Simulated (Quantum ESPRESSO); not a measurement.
## Projected density-of-states run, with input and output: TaN (part 1 of 2)

System: TaN (Fm-3m, 2 atoms in the cell).
Method: Kohn-Sham DFT of a periodic cell, PBEsol, DFT+U, GBRV 1.5 PBEsol, no spin polarisation (Quantum ESPRESSO 7.5).

The structure derives from a Materials Project entry.

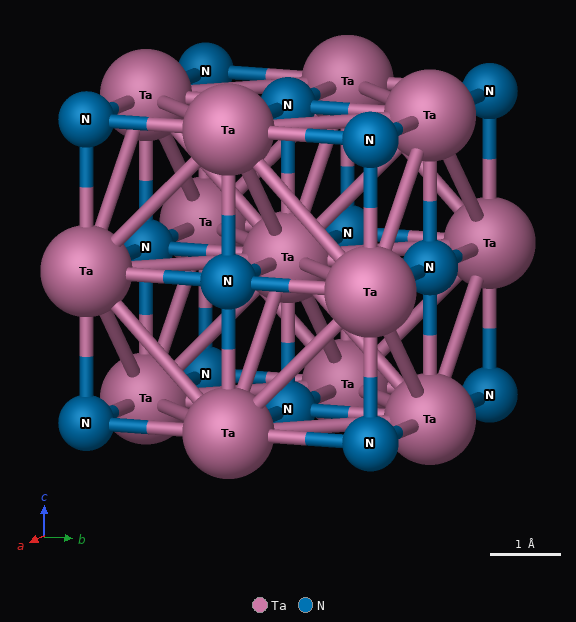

**Figure 1.** The input geometry (ball-and-stick view of the cell 4 times as large as that of the calculation, set on its symmetry axes, seen slightly off an axis). An atom can appear more than once, as a periodic image.

## Input
```
&CONTROL
  calculation = 'scf'
  prefix = 'pwscf'
  outdir = './tmp'
  pseudo_dir = './pseudo'
  tprnfor = .true.
  tstress = .true.
  disk_io = 'low'
/
&SYSTEM
  ibrav = 0
  nat = 2
  ntyp = 2
  ecutwfc = 56
  ecutrho = 448
  nbnd = 18
  occupations = 'smearing'
  smearing = 'fd'
  degauss = 0.00367493
/
&ELECTRONS
  conv_thr = 4d-10
  electron_maxstep = 120
  mixing_beta = 0.3
/
ATOMIC_SPECIES
Ta   180.9479 ta_pbesol_v1.uspp.F.UPF
N     14.0070 n_pbesol_v1.2.uspp.F.UPF
CELL_PARAMETERS bohr
   0.0000000000    4.1787948431    4.1787948431
   4.1787948431    0.0000000000    4.1787948431
   4.1787948431    4.1787948431    0.0000000000
ATOMIC_POSITIONS bohr
Ta     4.1787948431    4.1787948431    4.1787948431
N      0.0000000000    0.0000000000    0.0000000000
K_POINTS automatic
10 10 10 0 0 0
HUBBARD {ortho-atomic}
U Ta-5d 4.0
```

## File pp_density.in
```
&INPUTPP
  prefix = 'pwscf'
  outdir = './tmp'
  filplot = 'density.dat'
  plot_num = 0
/
&PLOT
  nfile = 1
  filepp(1) = 'density.dat'
  iflag = 3
  output_format = 6
  fileout = 'density.cube'
/
```

## File pp_potential.in
```
&INPUTPP
  prefix = 'pwscf'
  outdir = './tmp'
  filplot = 'potential.dat'
  plot_num = 11
/
&PLOT
  nfile = 1
  filepp(1) = 'potential.dat'
  iflag = 3
  output_format = 6
  fileout = 'potential.cube'
/
```

## File nscf.in
```
&CONTROL
  calculation = 'nscf'
  prefix = 'pwscf'
  outdir = './tmp'
  pseudo_dir = './pseudo'
  disk_io = 'low'
/
&SYSTEM
  ibrav = 0
  nat = 2
  ntyp = 2
  ecutwfc = 56
  ecutrho = 448
  nbnd = 18
  occupations = 'tetrahedra_opt'
/
&ELECTRONS
  conv_thr = 1d-08
  electron_maxstep = 120
  mixing_beta = 0.3
  startingwfc = 'random'
/
ATOMIC_SPECIES
Ta   180.9479 ta_pbesol_v1.uspp.F.UPF
N     14.0070 n_pbesol_v1.2.uspp.F.UPF
CELL_PARAMETERS bohr
   0.0000000000    4.1787948431    4.1787948431
   4.1787948431    0.0000000000    4.1787948431
   4.1787948431    4.1787948431    0.0000000000
ATOMIC_POSITIONS bohr
Ta     4.1787948431    4.1787948431    4.1787948431
N      0.0000000000    0.0000000000    0.0000000000
K_POINTS automatic
15 15 15 0 0 0
HUBBARD {ortho-atomic}
U Ta-5d 4.0
```

## File projwfc.in
```
&PROJWFC
  prefix = 'pwscf'
  outdir = './tmp'
  filpdos = 'p'
  Emin = 6
  Emax = 31
  DeltaE = 0.05
/
```

Machine: 2 threads of Arm Neoverse V2, 24 GiB of memory available, shared host.

Run as:
```bash
OMP_NUM_THREADS=1 mpirun -n 2 pw.x -nk 2 -in pw.in > pw.out
OMP_NUM_THREADS=1 mpirun -n 1 pp.x -in pp_density.in > pp_density.out
OMP_NUM_THREADS=1 mpirun -n 1 pp.x -in pp_potential.in > pp_potential.out
OMP_NUM_THREADS=1 mpirun -n 2 pw.x -nk 2 -in nscf.in > nscf.out
OMP_NUM_THREADS=1 mpirun -n 1 projwfc.x -in projwfc.in > projwfc.out
```

## Log
```
This program is part of the open-source Quantum ESPRESSO suite
     for quantum simulation of materials; please cite
         "P. Giannozzi et al., J. Phys.:Condens. Matter 21 395502 (2009);
         "P. Giannozzi et al., J. Phys.:Condens. Matter 29 465901 (2017);
         "P. Giannozzi et al., J. Chem. Phys. 152 154105 (2020);
          URL
     in publications or presentations arising from this work. More details at

     Message from routine setup:
     using ibrav=0 with symmetry is DISCOURAGED, use correct ibrav instead

     K-points division:     npool     =       2
     Subspace diagonalization in iterative solution of the eigenvalue problem:
     a serial algorithm will be used

     G-vector sticks info
     --------------------
     sticks:   dense  smooth     PW     G-vecs:    dense   smooth      PW
     Sum        1069     547    163                23409     8363    1459

     Using Slab Decomposition

     bravais-lattice index     =            0
     lattice parameter (alat)  =       5.9097  a.u.
     unit-cell volume          =     145.9430 (a.u.)^3
     number of atoms/cell      =            2
     number of atomic types    =            2
     number of electrons       =        18.00
     number of Kohn-Sham states=           18
     kinetic-energy cutoff     =      56.0000  Ry
     charge density cutoff     =     448.0000  Ry
     scf convergence threshold =      4.0E-10
     mixing beta               =       0.3000
     number of iterations used =            8  plain     mixing
     Exchange-correlation= SLA  PW   PSX  PSC
                           (   1   4  10   8   0   0   0)
     Hubbard projectors: ortho-atomic
     Hubbard parameters of DFT+U (Dudarev formulation) in eV:
     U(Ta-5d) =  4.0000

     Internal variables: lda_plus_u =T, lda_plus_u_kind = 0

     Internal variables: orbital_resolved =F, hub_pot_fix =F, apply_U = F

     celldm(1)=   5.909708  celldm(2)=   0.000000  celldm(3)=   0.000000
     celldm(4)=   0.000000  celldm(5)=   0.000000  celldm(6)=   0.000000

     crystal axes: (cart. coord. in units of alat)
               a(1) = (   0.000000   0.707107   0.707107 )
               a(2) = (   0.707107   0.000000   0.707107 )
               a(3) = (   0.707107   0.707107   0.000000 )

     reciprocal axes: (cart. coord. in units 2 pi/alat)
               b(1) = ( -0.707107  0.707107  0.707107 )
               b(2) = (  0.707107 -0.707107  0.707107 )
               b(3) = (  0.707107  0.707107 -0.707107 )

     PseudoPot. # 1 for Ta read from file:
     ta_pbesol_v1.uspp.F.UPF
     Pseudo is Ultrasoft + core correction, Zval = 13.0
     Generated by new atomic code, or converted to UPF format
     Using radial grid of  921 points,  7 beta functions with:
                l(1) =   0
                l(2) =   0
                l(3) =   1
                l(4) =   1
                l(5) =   2
                l(6) =   2
                l(7) =   3
     Q(r) pseudized with  6 coefficients,  rinner =    1.300   1.300   1.300
                                                       1.300   1.300   1.300
                                                       1.300

     PseudoPot. # 2 for N  read from file:
     n_pbesol_v1.2.uspp.F.UPF
     Pseudo is Ultrasoft + core correction, Zval =  5.0
     Generated by new atomic code, or converted to UPF format
     Using radial grid of  729 points,  4 beta functions with:
                l(1) =   0
                l(2) =   0
                l(3) =   1
                l(4) =   1
     Q(r) pseudized with  8 coefficients,  rinner =    0.900   0.900   0.900

     atomic species   valence    mass     pseudopotential
     Ta               13.00   180.94790     Ta( 1.00)
     N                 5.00    14.00700     N ( 1.00)

     48 Sym. Ops., with inversion, found

   Cartesian axes

     site n.     atom                  positions (alat units)
         1        Ta     tau(   1) = (   0.7071068   0.7071068   0.7071068  )
         2        N      tau(   2) = (   0.0000000   0.0000000   0.0000000  )

     number of k points=    47  Fermi-Dirac smearing, width (Ry)=  0.0037
                       cart. coord. in units 2pi/alat
        k(    1) = (   0.0000000   0.0000000   0.0000000), wk =   0.0020000
        k(    2) = (   0.0707107   0.0707107  -0.0707107), wk =   0.0160000
        k(    3) = (   0.1414214   0.1414214  -0.1414214), wk =   0.0160000
        k(    4) = (   0.2121320   0.2121320  -0.2121320), wk =   0.0160000
        k(    5) = (   0.2828427   0.2828427  -0.2828427), wk =   0.0160000
        k(    6) = (  -0.3535534  -0.3535534   0.3535534), wk =   0.0080000
        k(    7) = (   0.1414214  -0.0000000   0.0000000), wk =   0.0120000
        k(    8) = (   0.2121320   0.0707107  -0.0707107), wk =   0.0480000
        k(    9) = (   0.2828427   0.1414214  -0.1414214), wk =   0.0480000
        k(   10) = (   0.3535534   0.2121320  -0.2121320), wk =   0.0480000
        k(   11) = (  -0.2828427  -0.4242641   0.4242641), wk =   0.0480000
        k(   12) = (  -0.2121320  -0.3535534   0.3535534), wk =   0.0480000
        k(   13) = (  -0.1414214  -0.2828427   0.2828427), wk =   0.0480000
        k(   14) = (  -0.0707107  -0.2121320   0.2121320), wk =   0.0480000
        k(   15) = (   0.0000000  -0.1414214   0.1414214), wk =   0.0240000
        k(   16) = (   0.2828427  -0.0000000   0.0000000), wk =   0.0120000
        k(   17) = (   0.3535534   0.0707107  -0.0707107), wk =   0.0480000
        k(   18) = (   0.4242641   0.1414214  -0.1414214), wk =   0.0480000
        k(   19) = (  -0.2121320  -0.4949747   0.4949747), wk =   0.0480000
        k(   20) = (  -0.1414214  -0.4242641   0.4242641), wk =   0.0480000
        k(   21) = (  -0.0707107  -0.3535534   0.3535534), wk =   0.0480000
        k(   22) = (   0.0000000  -0.2828427   0.2828427), wk =   0.0240000
        k(   23) = (   0.4242641   0.0000000  -0.0000000), wk =   0.0120000
        k(   24) = (   0.4949747   0.0707107  -0.0707107), wk =   0.0480000
        k(   25) = (  -0.1414214  -0.5656854   0.5656854), wk =   0.0480000
        k(   26) = (  -0.0707107  -0.4949747   0.4949747), wk =   0.0480000
        k(   27) = (  -0.0000000  -0.4242641   0.4242641), wk =   0.0240000
        k(   28) = (   0.5656854  -0.0000000   0.0000000), wk =   0.0120000
        k(   29) = (  -0.0707107  -0.6363961   0.6363961), wk =   0.0480000
        k(   30) = (   0.0000000  -0.5656854   0.5656854), wk =   0.0240000
        k(   31) = (  -0.7071068   0.0000000   0.0000000), wk =   0.0060000
        k(   32) = (   0.2828427   0.1414214   0.0000000), wk =   0.0480000
        k(   33) = (   0.3535534   0.2121320  -0.0707107), wk =   0.0960000
        k(   34) = (  -0.2828427  -0.4242641   0.5656854), wk =   0.0960000
        k(   35) = (  -0.2121320  -0.3535534   0.4949747), wk =   0.0480000
        k(   36) = (   0.4242641   0.1414214  -0.0000000), wk =   0.0480000
        k(   37) = (  -0.2121320  -0.4949747   0.6363961), wk =   0.0960000
        k(   38) = (  -0.1414214  -0.4242641   0.5656854), wk =   0.0960000
        k(   39) = (  -0.0707107  -0.3535534   0.4949747), wk =   0.0960000
        k(   40) = (   0.0000000  -0.2828427   0.4242641), wk =   0.0480000
        k(   41) = (  -0.1414214  -0.5656854   0.7071068), wk =   0.0480000
        k(   42) = (  -0.0707107  -0.4949747   0.6363961), wk =   0.0960000
        k(   43) = (   0.0000000  -0.4242641   0.5656854), wk =   0.0480000
        k(   44) = (  -0.7071068   0.1414214   0.0000000), wk =   0.0240000
        k(   45) = (  -0.1414214  -0.4242641   0.7071068), wk =   0.0480000
        k(   46) = (  -0.0707107  -0.3535534   0.6363961), wk =   0.0480000
        k(   47) = (  -0.7071068   0.2828427   0.0000000), wk =   0.0240000

     Dense  grid:    23409 G-vectors     FFT dimensions: (  40,  40,  40)

     Smooth grid:     8363 G-vectors     FFT dimensions: (  30,  30,  30)

     Initial potential from superposition of free atoms

     starting charge      17.9990, renormalised to      18.0000

     negative rho (up, down):  9.388E-02 0.000E+00

     STARTING HUBBARD OCCUPATIONS:

     =================== HUBBARD OCCUPATIONS ===================
     ------------------------ ATOM    1 ------------------------
     Tr[ns(  1)] =   3.00000
     eigenvalues:
       0.300  0.300  0.300  0.300  0.300
     eigenvectors (columns):
       1.000  0.000  0.000  0.000  0.000
       0.000  1.000  0.000  0.000  0.000
       0.000  0.000  1.000  0.000  0.000
       0.000  0.000  0.000  1.000  0.000
       0.000  0.000  0.000  0.000  1.000
     occupation matrix ns (before diag.):
       0.300  0.000  0.000  0.000  0.000
       0.000  0.300  0.000  0.000  0.000
       0.000  0.000  0.300  0.000  0.000
       0.000  0.000  0.000  0.300  0.000
       0.000  0.000  0.000  0.000  0.300

     Number of occupied Hubbard levels =    3.0000

     Atomic wfc used for Hubbard projectors are orthogonalized

     Starting wfcs are   17 randomized atomic wfcs +    1 random wfcs

     Self-consistent Calculation

     iteration #  1     ecut=    56.00 Ry     beta= 0.30
     Davidson diagonalization with overlap
     ethr =  1.00E-02,  avg # of iterations =  4.2

     =================== HUBBARD OCCUPATIONS ===================
     ------------------------ ATOM    1 ------------------------
     Tr[ns(  1)] =   3.07475
     eigenvalues:
       0.216  0.216  0.368  0.368  0.368
     eigenvectors (columns):
       0.634  0.773  0.000  0.000  0.000
       0.000 -0.000 -0.271  0.533 -0.801
       0.000 -0.000 -0.553  0.595  0.583
      -0.773  0.634 -0.000 -0.000 -0.000
      -0.000  0.000  0.788  0.601  0.133
     occupation matrix ns (before diag.):
       0.216 -0.000 -0.000  0.000  0.000
      -0.000  0.368 -0.000  0.000  0.000
      -0.000 -0.000  0.368  0.000  0.000
       0.000  0.000  0.000  0.216 -0.000
       0.000  0.000  0.000 -0.000  0.368

     Number of occupied Hubbard levels =    3.0747

     negative rho (up, down):  9.527E-02 0.000E+00

     total energy              =    -161.56933384 Ry
     estimated scf accuracy    <       0.54623267 Ry

     iteration #  2     ecut=    56.00 Ry     beta= 0.30
     Davidson diagonalization with overlap
     ethr =  3.03E-03,  avg # of iterations =  1.1

     negative rho (up, down):  9.657E-02 0.000E+00

     total energy              =    -161.66161708 Ry
     estimated scf accuracy    <       0.01261636 Ry

     iteration #  3     ecut=    56.00 Ry     beta= 0.30
     Davidson diagonalization with overlap
     ethr =  7.01E-05,  avg # of iterations =  1.9

     negative rho (up, down):  9.898E-02 0.000E+00

     total energy              =    -161.66336543 Ry
     estimated scf accuracy    <       0.00565042 Ry

     iteration #  4     ecut=    56.00 Ry     beta= 0.30
     Davidson diagonalization with overlap
     ethr =  3.14E-05,  avg # of iterations =  1.3

     negative rho (up, down):  9.951E-02 0.000E+00

     total energy              =    -161.66375920 Ry
     estimated scf accuracy    <       0.00019619 Ry

     iteration #  5     ecut=    56.00 Ry     beta= 0.30
     Davidson diagonalization with overlap
     ethr =  1.09E-06,  avg # of iterations =  1.9

     negative rho (up, down):  9.952E-02 0.000E+00

     total energy              =    -161.66376354 Ry
     estimated scf accuracy    <       0.00003035 Ry

     iteration #  6     ecut=    56.00 Ry     beta= 0.30
     Davidson diagonalization with overlap
     ethr =  1.69E-07,  avg # of iterations =  1.9

     negative rho (up, down):  9.950E-02 0.000E+00

     total energy              =    -161.66376807 Ry
     estimated scf accuracy    <       0.00000164 Ry

     iteration #  7     ecut=    56.00 Ry     beta= 0.30
     Davidson diagonalization with overlap
     ethr =  9.10E-09,  avg # of iterations =  2.0

     negative rho (up, down):  9.950E-02 0.000E+00

     total energy              =    -161.66376843 Ry
     estimated scf accuracy    <       0.00000065 Ry

     iteration #  8     ecut=    56.00 Ry     beta= 0.30
     Davidson diagonalization with overlap
     ethr =  3.62E-09,  avg # of iterations =  1.5

     negative rho (up, down):  9.950E-02 0.000E+00

     total energy              =    -161.66376852 Ry
     estimated scf accuracy    <          4.5E-09 Ry

     iteration #  9     ecut=    56.00 Ry     beta= 0.30
     Davidson diagonalization with overlap
     ethr =  2.52E-11,  avg # of iterations =  2.0

     negative rho (up, down):  9.950E-02 0.000E+00

     total energy              =    -161.66376852 Ry
     estimated scf accuracy    <          4.5E-09 Ry

     iteration # 10     ecut=    56.00 Ry     beta= 0.30
     Davidson diagonalization with overlap
     ethr =  2.52E-11,  avg # of iterations =  1.0

     negative rho (up, down):  9.950E-02 0.000E+00

     End of self-consistent calculation

     =================== HUBBARD OCCUPATIONS ===================
     ------------------------ ATOM    1 ------------------------
     Tr[ns(  1)] =   3.61821
     eigenvalues:
       0.284  0.284  0.413  0.413  0.413
     eigenvectors (columns):
       0.607  0.795  0.000 -0.000 -0.000
       0.000 -0.000 -0.295 -0.724  0.624
       0.000 -0.000 -0.598 -0.369 -0.711
      -0.795  0.607 -0.000 -0.000  0.000
      -0.000 -0.000  0.745 -0.583 -0.324
     occupation matrix ns (before diag.):
       0.284 -0.000 -0.000  0.000  0.000
      -0.000  0.413 -0.000  0.000  0.000
      -0.000 -0.000  0.413  0.000  0.000
       0.000  0.000  0.000  0.284 -0.000
       0.000  0.000  0.000 -0.000  0.413

     Number of occupied Hubbard levels =    3.6182

          k = 0.0000 0.0000 0.0000 (  1037 PWs)   bands (ev):

   -48.5684 -14.7721 -14.7721 -14.7721   2.6295  17.5720  17.5720  17.5720
    19.3232  19.3232  19.3232  21.9320  21.9320  22.6265  30.2427  44.8941
    44.8941  44.8942

          k = 0.0707 0.0707-0.0707 (  1007 PWs)   bands (ev):

   -48.5634 -14.8528 -14.7796 -14.7796   2.8640  16.4719  16.9190  16.9190
    19.6793  19.6793  19.7233  22.7466  22.7466  23.3466  30.9533  42.0038
    43.2168  43.2168

          k = 0.1414 0.1414-0.1414 (  1007 PWs)   bands (ev):

   -48.5498 -15.0590 -14.7991 -14.7991   3.5067  14.6486  15.8248  15.8248
    20.2276  20.4833  20.4833  24.5126  24.5126  24.8241  32.5926  38.7978
    40.0811  40.0811

          k = 0.2121 0.2121-0.2121 (  1035 PWs)   bands (ev):

   -48.5324 -15.3039 -14.8234 -14.8234   4.3899  12.9194  14.9000  14.9000
    21.0075  21.5926  21.5926  26.0042  26.4932  26.4932  33.0649  36.8243
    36.8243  38.3665

          k = 0.2828 0.2828-0.2828 (  1038 PWs)   bands (ev):

   -48.5162 -15.4949 -14.8431 -14.8431   5.2420  11.5959  14.3089  14.3089
    22.2195  22.7175  22.7175  25.8101  28.2248  28.2248  32.5130  34.1494
    34.1494  40.7276

          k =-0.3536-0.3536 0.3536 (  1056 PWs)   bands (ev):

   -48.5087 -15.5664 -14.8507 -14.8507   5.6309  11.0602  14.1069  14.1069
    23.2426  23.2426  23.3048  24.8385  29.0532  29.0532  32.5446  32.9404
    32.9404  42.2841

          k = 0.1414-0.0000 0.0000 (  1006 PWs)   bands (ev):

   -48.5617 -14.8483 -14.7974 -14.7974   2.9323  15.9031  17.0678  17.0678
    18.8666  20.3131  20.3131  22.0926  22.5786  24.3814  31.1850  41.9665
    41.9665  43.7605

          k = 0.2121 0.0707-0.0707 (  1016 PWs)   bands (ev):

   -48.5510 -15.0006 -14.8254 -14.8108   3.4078  14.6336  16.1642  16.4131
    18.9826  21.0363  21.0892  23.0670  23.5225  26.0863  32.5604  38.8222
    39.7218  42.2456

          k = 0.2828 0.1414-0.1414 (  1024 PWs)   bands (ev):

   -48.5351 -15.2243 -14.8529 -14.8342   4.1572  13.3019  15.0765  15.5075
    19.6447  21.9039  22.0522  24.8626  25.0582  27.6277  33.4580  36.5845
    36.9736  40.2600

          k = 0.3536 0.2121-0.2121 (  1028 PWs)   bands (ev):

   -48.5191 -15.4239 -14.8694 -14.8665   4.9562  12.1100  14.3998  14.7507
    20.6807  22.9642  23.0308  25.9477  26.7744  28.6405  32.3376  34.6085
    35.3947  40.6924

          k =-0.2828-0.4243 0.4243 (  1037 PWs)   bands (ev):
```

Time and hardware: the Quantum ESPRESSO run behind this (2 atoms in its input) needed 27 s of wall time on 2 MPI ranks of Arm Neoverse V2. The machine was shared with other jobs.
